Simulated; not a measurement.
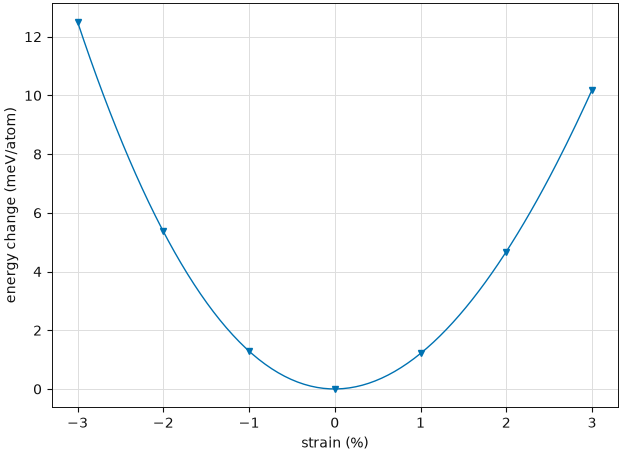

The picture above shows the energy change against strain.

Calculation: energy, stress and cell of a relaxed crystal along a series of strains, atoms and what the cell freedom names relaxed within the symmetry; stress is positive in compression; plane waves with PAW datasets, Γ-centred k mesh; energies extrapolated to zero smearing. Level: r2SCAN, no spin polarisation.

### For which of these solids was it computed?
A. Ni₂Ge, P6_3/mmc (No. 194), 11.5 Å³/atom, strain kind isotropic
B. Ag, Fm-3m (No. 225), 17.3 Å³/atom, strain kind isotropic
C. BaTiO₃, Pm-3m (No. 221), 12.7 Å³/atom, strain kind clamped c
D. AlGa₃N₄, P-43m (No. 215), 11.1 Å³/atom, strain kind uniaxial a

C, BaTiO₃: energy change from 0.00 meV/atom to 12.51 meV/atom. The others give: AlGa₃N₄, energy change from 0.00 meV/atom to 5.93 meV/atom; Ni₂Ge, energy change from 0.00 meV/atom to 64.78 meV/atom; Ag, energy change from 0 meV/atom to 127 meV/atom.

For Ag, limits of the calculation: given cell holds a small stress on this mesh.

For Ni₂Ge, limits of the calculation: no spin polarisation, a magnetic state may lie lower.

Wall-clock times: r2SCAN single point (22 runs, 2 to 8 atoms), 15 s to 1.8 min each on 1 to 2 threads; r2SCAN cell relaxation (4 runs, 8 atoms), 2.2 to 2.4 min each on 2 threads. They ran on various AMD EPYC and Intel Xeon processors. Each time covers all that its run computed. The hosts were shared, and the program was a development build.
